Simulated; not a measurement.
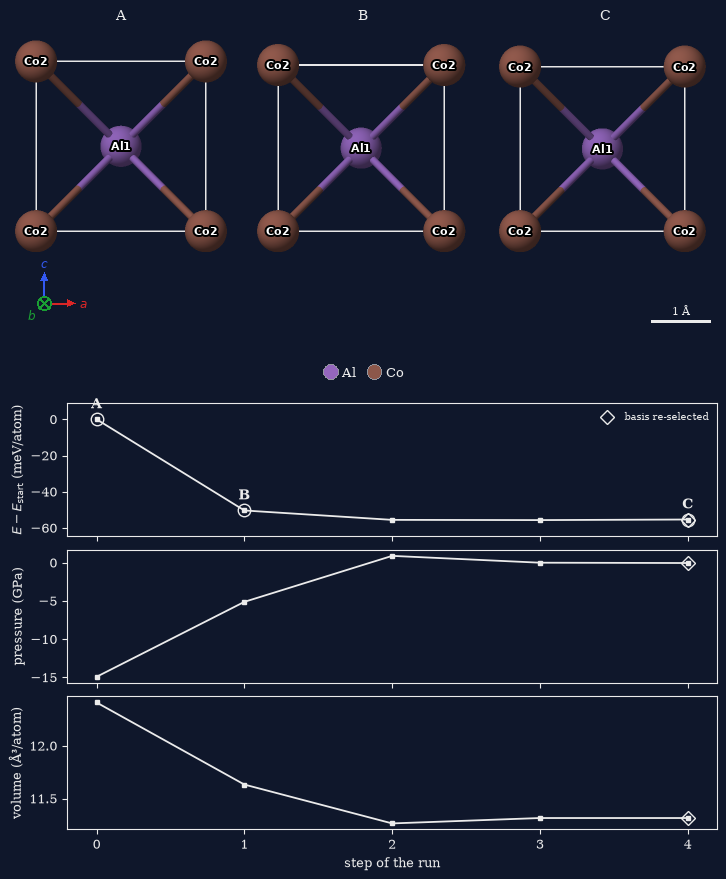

Frames of a relaxation of solid AlCo (a generated structure, set up in Pm-3m) (coarse preliminary run), marked on the history of the run. The picture is a ball-and-stick view of the cell of the calculation, seen along the b axis.

Case: In → Al, Rh → Co on all its sites, cell and atoms relaxed.

Method: DFT r2SCAN, scalar-relativistic, plane waves, PAW. Settings: plane-wave cutoff 500 eV; k-point mesh 6 × 6 × 6; occupations gaussian; smearing width 0.1 eV; collinear spin; cell and atoms relaxed; force threshold 0.05 eV/Å; at most 60 steps.

Describe the path.

Answer. The atoms keep their places relative to the cell (all moves are under 0.005 Å). Cell: a = b = c 2.917 → 2.829 Å (−3.0 %). Volume −8.8 %. Among the contacts that change: Al1–Co2 2.526 → 2.450 Å. The space group stays Pm-3m (No. 221). After 3 accepted moves (4 points after the start) the energy has fallen by 55.3 meV per atom. All forces vanish by symmetry, so only the cell relaxes. Pressure: −14.92 GPa at the start and −0.04 GPa at the end. At 1 point the geometry stayed and the basis and grid were re-selected for the new cell (energy shift of 0.3 meV per atom at most each time). The run took 18 s on 1 thread of Arm Neoverse V2, on a shared host, peak memory 0.35 GiB. Energy changes below include the shifts from bases selected anew. From step 0 to 1: volume −6.3 %, energy −50.3 meV per atom. From step 1 to 4: volume −2.7 %, energy −5.0 meV per atom.
